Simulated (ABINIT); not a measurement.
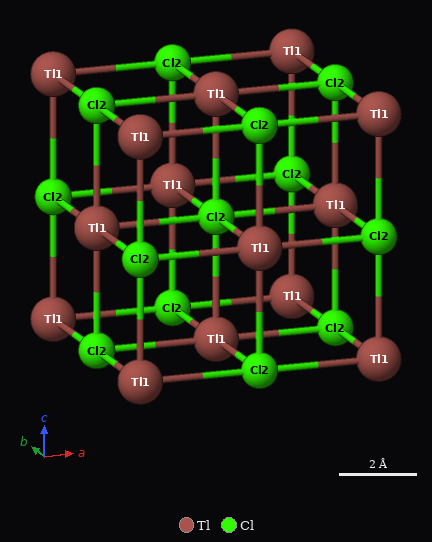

**Figure 1.** The input geometry (ball-and-stick view of the cell 4 times as large as that of the calculation, set on its symmetry axes, seen slightly off an axis; atoms are numbered from 1 in the order of the input). Near neighbours in the crystal (not all of them lie inside the picture): Tl has 6 Cl at 3.30 Å; Cl has 6 Tl at 3.30 Å.

Run report: TlCl, G0W0 calculation (part 1 of 3)

The run: G0W0 calculation of TlCl (Fm-3m, 2 atoms in the cell). Method and program: Kohn-Sham DFT of a periodic cell, PBEsol, PseudoDojo NC SR PBEsol v0.4.1 standard, G0W0, no spin polarisation (ABINIT 10.8.3).

The structure derives from a Materials Project entry. The geometry was changed: volume scaled by 1.08.

**Input file**
```
# Datasets
ndtset 4

# Pseudopotentials
pp_dirpath "./"
pseudos "Tl.upf, Cl.upf"

# Structure
structure "poscar:POSCAR"
natom 2
chkprim 0
chksymtnons 0
tolsym 1.0e-6

# Plane-wave basis
ecut 27.0

# k points
kptopt 1
ngkpt 4 4 4
nshiftk 1
shiftk 0.0 0.0 0.0
istwfk *1

# Exchange and correlation
ixc -116133

# Bands and occupations
occopt 1

# SCF cycle
nstep 80
diemac 6.0
nline 3

# Output
iomode 3
prteig 0
prtebands 0

# Dataset 1: ground state
nband1 10
tolvrs1 1.0e-12
prtden1 1
prtwf1 0

# Dataset 2: empty bands at fixed density
iscf2 -2
getden2 1
nband2 110
nbdbuf2 10
tolwfr2 1.0e-12
nstep2 120
prtden2 0

# Dataset 3: screening
optdriver3 3
getwfk3 2
nband3 100
ecuteps3 4.0
ecutwfn3 16.0
inclvkb3 2
ppmodel3 2
nfreqim3 0

# Dataset 4: self-energy
optdriver4 4
getwfk4 2
nband4 100
ecuteps4 4.0
ecutsigx4 27.0
ecutwfn4 27.0
symsigma4 1
getscr4 3
getden4 1
ppmodel4 2
gw_qprange4 0
```

**File POSCAR**
```
TlCl
1.0
    0.0000000000      3.3032126197      3.3032126197
    3.3032126197      0.0000000000      3.3032126197
    3.3032126197      3.3032126197      0.0000000000
Tl Cl
1 1
Direct
    0.0000000000      0.0000000000      0.0000000000  Tl
    0.5000000000      0.5000000000      0.5000000000  Cl
```

Launch command:
```bash
abinit run.abi > log 2>&1
```

**The program's output**
```
.Version 10.8.3 of ABINIT
 DATASET    1 : space group Fm -3 m (#225); Bravais cF (face-center cubic)
================================================================================
 Values of the parameters that define the memory need for DATASET  1.
     intxc =       0    ionmov =       0      iscf =       7    lmnmax =       6
     lnmax =       6     mgfft =      45  mpssoang =       3    mqgrid =    3001
     natom =       2  nloc_mem =       1    nspden =       1   nspinor =       1
    nsppol =       1      nsym =      48    n1xccc =    2501    ntypat =       2
    occopt =       1   xclevel =       2
       mpw =        3287          nfft =       91125          nkpt =           8
================================================================================
================================================================================

 DATASET    2 : space group Fm -3 m (#225); Bravais cF (face-center cubic)
================================================================================
 Values of the parameters that define the memory need for DATASET  2.
     intxc =       0    ionmov =       0      iscf =      -2    lmnmax =       6
     lnmax =       6     mgfft =      45  mpssoang =       3    mqgrid =    3001
     natom =       2  nloc_mem =       1    nspden =       1   nspinor =       1
    nsppol =       1      nsym =      48    n1xccc =    2501    ntypat =       2
    occopt =       1   xclevel =       2
       mpw =        3287          nfft =       91125          nkpt =           8
================================================================================
================================================================================

 DATASET    3 : space group Fm -3 m (#225); Bravais cF (face-center cubic)
================================================================================
 Values of the parameters that define the memory need for DATASET  3.
     intxc =       0    ionmov =       0      iscf =       7    lmnmax =       6
     lnmax =       6     mgfft =      32  mpssoang =       3    mqgrid =    3001
     natom =       2  nloc_mem =       1    nspden =       1   nspinor =       1
    nsppol =       1      nsym =      48    n1xccc =    2501    ntypat =       2
    occopt =       1   xclevel =       2
       mpw =        1524          nfft =       32768          nkpt =           8
================================================================================
================================================================================

 DATASET    4 : space group Fm -3 m (#225); Bravais cF (face-center cubic)
================================================================================
 Values of the parameters that define the memory need for DATASET  4.
     intxc =       0    ionmov =       0      iscf =       7    lmnmax =       6
     lnmax =       6     mgfft =      45  mpssoang =       3    mqgrid =    3001
     natom =       2  nloc_mem =       1    nspden =       1   nspinor =       1
    nsppol =       1      nsym =      48    n1xccc =    2501    ntypat =       2
    occopt =       1   xclevel =       2
       mpw =        3287          nfft =       91125          nkpt =           8
================================================================================
================================================================================

--------------------------------------------------------------------------------
------------- Echo of variables that govern the present computation ------------
--------------------------------------------------------------------------------
 -outvars: echo values of preprocessed input variables --------
            acell      1.0000000000E+00  1.0000000000E+00  1.0000000000E+00 Bohr
              amu      2.04383300E+02  3.54527000E+01
          chkprim           0
      chksymtnons           0
           diemac      6.00000000E+00
             ecut1     2.70000000E+01 Hartree
             ecut2     2.70000000E+01 Hartree
             ecut3     1.60000000E+01 Hartree
             ecut4     2.70000000E+01 Hartree
          ecuteps1     0.00000000E+00 Hartree
          ecuteps2     0.00000000E+00 Hartree
          ecuteps3     4.00000000E+00 Hartree
          ecuteps4     4.00000000E+00 Hartree
         ecutsigx1     0.00000000E+00 Hartree
         ecutsigx2     0.00000000E+00 Hartree
         ecutsigx3     0.00000000E+00 Hartree
         ecutsigx4     2.70000000E+01 Hartree
          ecutwfn1     0.00000000E+00 Hartree
          ecutwfn2     0.00000000E+00 Hartree
          ecutwfn3     1.60000000E+01 Hartree
          ecutwfn4     2.70000000E+01 Hartree
           getden1          0
           getden2          1
           getden3          0
           getden4          1
           getscr1          0
           getscr2          0
           getscr3          0
           getscr4          3
           getwfk1          0
           getwfk2          0
           getwfk3          2
           getwfk4          2
             iscf1          7
             iscf2         -2
             iscf3          7
             iscf4          7
              ixc     -116133
           jdtset        1    2    3    4
         kptrlatt        4    0    0      0    4    0      0    0    4
          kptrlen      3.53110300E+01
            natom           2
            nband1         10
            nband2        110
            nband3        100
            nband4        100
           nbdbuf1          0
           nbdbuf2         10
           nbdbuf3          0
           nbdbuf4          0
           ndtset           4
          nfreqim1         -1
          nfreqim2         -1
          nfreqim3          0
          nfreqim4         -1
            ngfft1         45      45      45
            ngfft2         45      45      45
            ngfft3         32      32      32
            ngfft4         45      45      45
             nkpt           8
            nline           3
           npweps1          0
           npweps2          0
           npweps3        169
           npweps4        169
          npwsigx1          0
          npwsigx2          0
          npwsigx3          0
          npwsigx4       3287
            nstep1         80
            nstep2        120
            nstep3         80
            nstep4         80
             nsym          48
           ntypat           2
        optdriver1          0
        optdriver2          0
        optdriver3          3
        optdriver4          4
          ppmodel1          1
          ppmodel2          1
          ppmodel3          2
          ppmodel4          2
           prtden1          1
           prtden2          0
           prtden3          1
           prtden4          1
        prtebands           0
           prteig           0
            prtwf1          0
            prtwf2          1
            prtwf3          1
            prtwf4          1
            rprim      0.0000000000E+00  6.2421671869E+00  6.2421671869E+00
                       6.2421671869E+00  0.0000000000E+00  6.2421671869E+00
                       6.2421671869E+00  6.2421671869E+00  0.0000000000E+00
          spgroup         225
           tolsym      1.00000000E-06
           tolvrs1     1.00000000E-12
           tolvrs2     0.00000000E+00
           tolvrs3     0.00000000E+00
           tolvrs4     0.00000000E+00
           tolwfr1     0.00000000E+00
           tolwfr2     1.00000000E-12
           tolwfr3     0.00000000E+00
           tolwfr4     0.00000000E+00
            typat      1  2
           xangst      0.0000000000E+00  0.0000000000E+00  0.0000000000E+00
                       3.3032126197E+00  3.3032126197E+00  3.3032126197E+00
            xcart      0.0000000000E+00  0.0000000000E+00  0.0000000000E+00
                       6.2421671869E+00  6.2421671869E+00  6.2421671869E+00
             xred      0.0000000000E+00  0.0000000000E+00  0.0000000000E+00
                       5.0000000000E-01  5.0000000000E-01  5.0000000000E-01
            znucl       81.00000   17.00000

================================================================================

 chkinp: Checking input parameters for consistency, jdtset=   1.

 chkinp: Checking input parameters for consistency, jdtset=   2.

 chkinp: Checking input parameters for consistency, jdtset=   3.

 chkinp: Checking input parameters for consistency, jdtset=   4.

================================================================================
== DATASET  1 ==================================================================

--- !DatasetInfo
iteration_state: {dtset: 1, }
dimensions: {natom: 2, nkpt: 8, mband: 10, nsppol: 1, nspinor: 1, nspden: 1, mpw: 3287, }
cutoff_energies: {ecut:  27.0, pawecutdg:  -1.0, }
electrons: {nelect:   2.00000000E+01, charge:   0.00000000E+00, occopt:   1.00000000E+00, tsmear:   1.00000000E-02, }
meta: {optdriver: 0, ionmov: 0, optcell: 0, iscf: 7, paral_kgb: 0, }
...

 Real(R)+Recip(G) space primitive vectors, cartesian coordinates (Bohr,Bohr^-1):
 R(1)=  0.0000000  6.2421672  6.2421672  G(1)= -0.0801004  0.0801004  0.0801004
 R(2)=  6.2421672  0.0000000  6.2421672  G(2)=  0.0801004 -0.0801004  0.0801004
 R(3)=  6.2421672  6.2421672  0.0000000  G(3)=  0.0801004  0.0801004 -0.0801004
 Unit cell volume ucvol=  4.8644773E+02 bohr^3
 Angles (23,13,12)=  6.00000000E+01  6.00000000E+01  6.00000000E+01 degrees

 getcut: wavevector=  0.0000  0.0000  0.0000  ngfft=  45  45  45
         ecut(hartree)=     27.000   => boxcut(ratio)=   2.13086

--- Pseudopotential description ------------------------------------------------
- pspini: atom type   1  psp file is ./Tl.upf
  81.00000  13.00000  180301                  znucl, zion, pspdat
12 -116133 2 -1 2008                          pspcod,pspxc,lmax,lloc,mmax
     nproj     2     2     2

- pspini: atom type   2  psp file is ./Cl.upf
  17.00000   7.00000  180301                  znucl, zion, pspdat
12 -116133 2 -1 1028                          pspcod,pspxc,lmax,lloc,mmax
     nproj     2     2     2

   9.23974913E+02                                ecore*ucvol(ha*bohr**3)
--------------------------------------------------------------------------------

================================================================================

--- !BeginCycle
iteration_state: {dtset: 1, }
solver: {iscf: 7, nstep: 80, nline: 3, wfoptalg: 0, }
tolerances: {tolvrs: 1.00E-12, }
...

     iter   Etot(hartree)      deltaE(h)  residm     vres2
 ETOT  1  -71.972962835922    -7.197E+01 3.625E-01 1.080E+04
 ETOT  2  -72.459892123323    -4.869E-01 2.050E-01 3.087E+04
 ETOT  3  -76.570944541918    -4.111E+00 1.896E-01 2.308E+03
 ETOT  4  -76.948484376587    -3.775E-01 9.428E-02 9.877E+02
 ETOT  5  -77.003030200058    -5.455E-02 6.810E-03 8.133E+02
 ETOT  6  -77.055477797280    -5.245E-02 7.553E-04 4.912E+02
 ETOT  7  -77.089661536964    -3.418E-02 5.632E-04 1.945E+02
 ETOT  8  -77.107671552101    -1.801E-02 2.859E-04 4.803E+01
 ETOT  9  -77.113494593980    -5.823E-03 6.452E-05 1.790E+00
 ETOT 10  -77.113706637558    -2.120E-04 6.838E-06 6.100E-02
 ETOT 11  -77.113709259461    -2.622E-06 4.094E-07 2.476E-02
 ETOT 12  -77.113712800465    -3.541E-06 1.179E-07 7.705E-05
 ETOT 13  -77.113712830381    -2.992E-08 6.248E-09 6.635E-06
 ETOT 14  -77.113712832004    -1.623E-09 3.561E-10 1.230E-07
 ETOT 15  -77.113712832075    -7.091E-11 1.009E-10 1.241E-08
 ETOT 16  -77.113712832081    -6.338E-12 4.918E-12 7.152E-10
 ETOT 17  -77.113712832084    -2.672E-12 2.423E-12 7.723E-11
 ETOT 18  -77.113712832084     1.421E-14 1.191E-13 1.766E-12
 ETOT 19  -77.113712832081     3.027E-12 5.677E-14 2.911E-13

 At SCF step   19       vres2   =  2.91E-13 < tolvrs=  1.00E-12 =>converged.

 Cartesian components of stress tensor (hartree/bohr^3)
  sigma(1 1)=  7.54484485E-05  sigma(3 2)=  0.00000000E+00
  sigma(2 2)=  7.54484485E-05  sigma(3 1)=  0.00000000E+00
  sigma(3 3)=  7.54484485E-05  sigma(2 1)=  0.00000000E+00

--- !ResultsGS
iteration_state: {dtset: 1, }
comment   : Summary of ground state results
lattice_vectors:
- [  0.0000000,   6.2421672,   6.2421672, ]
- [  6.2421672,   0.0000000,   6.2421672, ]
- [  6.2421672,   6.2421672,   0.0000000, ]
lattice_lengths: [   8.82776,    8.82776,    8.82776, ]
lattice_angles: [ 60.000,  60.000,  60.000, ] # degrees, (23, 13, 12)
lattice_volume:   4.8644773E+02
convergence: {deltae:  3.027E-12, res2:  2.911E-13, residm:  5.677E-14, diffor: null, }
etotal    :  -7.71137128E+01
entropy   :   0.00000000E+00
fermie    :   9.04811332E-03
cartesian_stress_tensor: # hartree/bohr^3
- [  7.54484485E-05,   0.00000000E+00,   0.00000000E+00, ]
- [  0.00000000E+00,   7.54484485E-05,   0.00000000E+00, ]
- [  0.00000000E+00,   0.00000000E+00,   7.54484485E-05, ]
pressure_GPa:  -2.2198E+00
xred      :
- [  0.0000E+00,   0.0000E+00,   0.0000E+00, Tl]
- [  5.0000E-01,   5.0000E-01,   5.0000E-01, Cl]
cartesian_forces: # hartree/bohr
- [ -0.00000000E+00,  -0.00000000E+00,  -0.00000000E+00, ]
- [ -0.00000000E+00,  -0.00000000E+00,  -0.00000000E+00, ]
force_length_stats: {min:   0.00000000E+00, max:   0.00000000E+00, mean:   0.00000000E+00, }
...

 Integrated electronic density in atomic spheres:
 ------------------------------------------------
 Atom  Sphere_radius  Integrated_density
    1        2.00000          9.41904713
    2        2.00000          4.97756970
================================================================================

 ----iterations are completed or convergence reached----

 Mean square residual over all n,k,spin=   73.706E-17; max=  56.769E-15
 reduced coordinates (array xred) for    2 atoms
       0.000000000000      0.000000000000      0.000000000000
       0.500000000000      0.500000000000      0.500000000000
 rms dE/dt=  0.0000E+00; max dE/dt=  0.0000E+00; dE/dt below (all hartree)
    1       0.000000000000      0.000000000000      0.000000000000
    2       0.000000000000      0.000000000000      0.000000000000

 cartesian coordinates (angstrom) at end:
    1      0.00000000000000     0.00000000000000     0.00000000000000
    2      3.30321261970000     3.30321261970000     3.30321261970000

 cartesian forces (hartree/bohr) at end:
    1     -0.00000000000000    -0.00000000000000    -0.00000000000000
    2     -0.00000000000000    -0.00000000000000    -0.00000000000000
 frms,max,avg= 0.0000000E+00 0.0000000E+00   0.000E+00  0.000E+00  0.000E+00 h/b

 cartesian forces (eV/Angstrom) at end:
    1     -0.00000000000000    -0.00000000000000    -0.00000000000000
    2     -0.00000000000000    -0.00000000000000    -0.00000000000000
 frms,max,avg= 0.0000000E+00 0.0000000E+00   0.000E+00  0.000E+00  0.000E+00 e/A
 length scales=  1.000000000000  1.000000000000  1.000000000000 bohr
              =  0.529177210544  0.529177210544  0.529177210544 angstroms
 Fermi (or HOMO) energy (hartree) =   0.00905   Average Vxc (hartree)=  -0.30262
 Eigenvalues (hartree) for nkpt=   8  k points:
 kpt#   1, nband= 10, wtk=  0.01563, kpt=  0.0000  0.0000  0.0000 (reduced coord)
  -0.48130   -0.34425   -0.34425   -0.34425   -0.34353   -0.34353   -0.13485   -0.04418
  -0.04418   -0.04418
 prteigrs : prtvol=0 or 1, do not print more k-points.

--- !EnergyTerms
iteration_state     : {dtset: 1, }
comment             : Components of total free energy in Hartree
kinetic             :  3.69145890917825E+01
hartree             :  1.69025904606524E+01
xc                  : -2.34023204193826E+01
Ewald energy        : -4.79733753253827E+01
psp_core            :  1.89943306893318E+00
local_psp           : -5.31241875634417E+01
non_local_psp       : -8.33044214524207E+00
total_energy        : -7.71137128320810E+01
total_energy_eV     : -2.09837102473542E+03
band_energy         : -4.93432551472298E+00
...

 Cartesian components of stress tensor (hartree/bohr^3)
  sigma(1 1)=  7.54484485E-05  sigma(3 2)=  0.00000000E+00
  sigma(2 2)=  7.54484485E-05  sigma(3 1)=  0.00000000E+00
  sigma(3 3)=  7.54484485E-05  sigma(2 1)=  0.00000000E+00

-Cartesian components of stress tensor (GPa)         [Pressure= -2.2198E+00 GPa]
- sigma(1 1)=  2.21976999E+00  sigma(3 2)=  0.00000000E+00
- sigma(2 2)=  2.21976999E+00  sigma(3 1)=  0.00000000E+00
- sigma(3 3)=  2.21976999E+00  sigma(2 1)=  0.00000000E+00

================================================================================
== DATASET  2 ==================================================================
```

Time and hardware: the ABINIT run behind this (2 atoms in its input) needed 3.5 min of wall time on one thread of Arm Neoverse V1. The host was shared with other jobs, which can slow a run.
